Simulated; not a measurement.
Take the following structure.

```cif
data_structure
_symmetry_space_group_name_H-M 'P 1'
_symmetry_Int_Tables_number 1
_cell_length_a 3.3369
_cell_length_b 3.2555
_cell_length_c 3.2555
_cell_angle_alpha 90.000
_cell_angle_beta 90.000
_cell_angle_gamma 90.000
_cell_volume 35.37
loop_
_atom_site_label
_atom_site_type_symbol
_atom_site_fract_x
_atom_site_fract_y
_atom_site_fract_z
_atom_site_occupancy
Ti1 Ti 0.00000 0.00000 0.00000 1
Ti2 Ti 0.50000 0.50000 0.50000 1
```

**Work out the structure from the coordinates.**

The element is titanium. Strictly the space group is I4/mmm (No. 139, within 0.01 Å). It is a distorted form of a body-centred cubic structure, space group Im-3m (No. 229) within 0.25 Å: body-centred cubic (W type). The cell holds two atoms. Ti bonds to eight Ti in a cubic arrangement at 2.84 Å. Some metal-metal contacts may not be counted. The bonds build a three-dimensional framework.

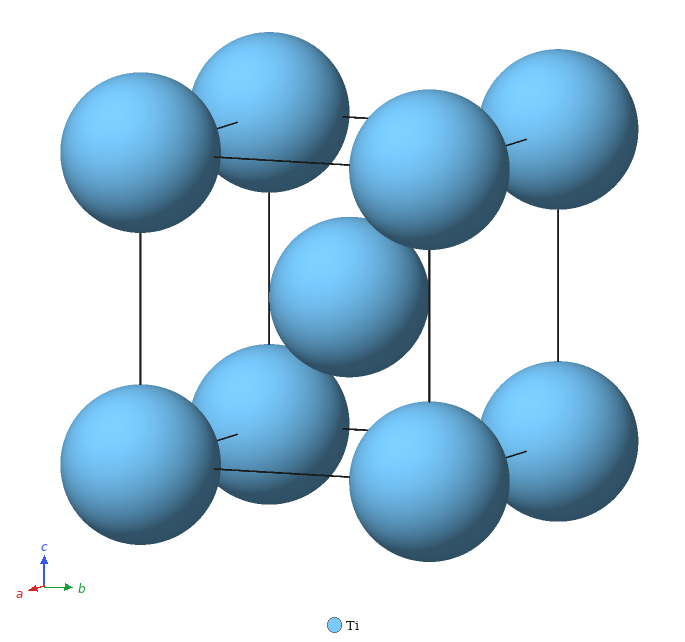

Crystal structure, spheres-only style, seen slightly off an axis. The drawn cell (a repeat of the simulation cell) is outlined; an atom on or near a face, edge or corner is repeated at each equivalent position. Colours: titanium blue.

The model was built from a measured structure from the Crystallography Open Database. The cell was then strained or its atoms displaced on purpose. It was run through an electronic-structure code as a DFT input.

Run time: the PBE single point behind this needed 9 s on one thread of AMD EPYC 7R13 (Zen 3), with a peak memory of 0.59 GiB. The command was `dft run input.yaml --threads 1 --pin off --max-ram 2560MiB --backend cpu --events-out ev --progress --plain --runs-dir out`. The host was shared, so the time is rough. The program was a development build.
